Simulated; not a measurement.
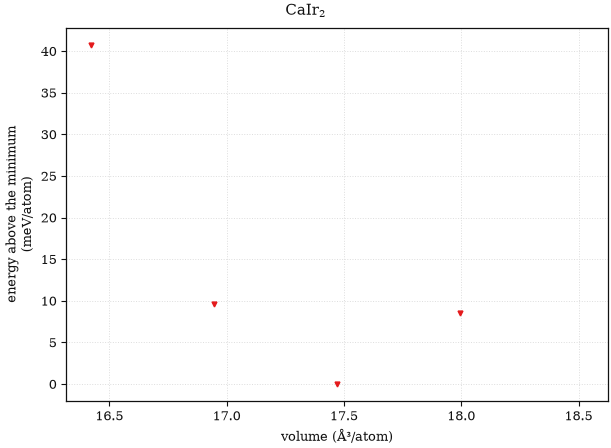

The figure shows the energy above the minimum against volume for CaIr₂, space group Fd-3m (No. 227).

The given structure:
```
CELL_PARAMETERS angstrom
0.00000 3.74233 3.74233
3.74233 0.00000 3.74233
3.74233 3.74233 0.00000
ATOMIC_POSITIONS crystal
Ca 0.25000 0.25000 0.25000
Ca 0.00000 0.00000 0.00000
Ir 0.62500 0.62500 0.62500
Ir 0.12500 0.62500 0.62500
Ir 0.62500 0.12500 0.62500
Ir 0.62500 0.62500 0.12500
```

How it was computed, with an electronic-structure code: third-order Birch-Murnaghan fit to density functional energies at scaled volumes of the given relaxed cell, shape and atoms relaxed at each volume (as far as symmetry leaves them free); energies count from the fitted minimum; plane waves with PAW datasets, Γ-centred k mesh. Level: PBEsol, no spin polarisation.

- wave cutoff: 420 eV
- k mesh: 8×8×8
- occupations: Gaussian
- smearing width: 0.1 eV

The point at volume 18.519 Å³/atom is left out of the plot. What does the calculation give there?

| volume (Å³/atom) | energy above the minimum (meV/atom) |
| --- | --- |
| 18.519 | 32.6 |

Wall time of the runs with 6 atoms in the input, where recorded: PBEsol single point (4 runs), 2.1 to 3 s each; PBEsol cell relaxation, 13 s. They ran on 2 threads of Intel Xeon 6975P-C (Granite Rapids). Each time covers all that its run computed. The hosts were shared with other jobs. The program was a development build.
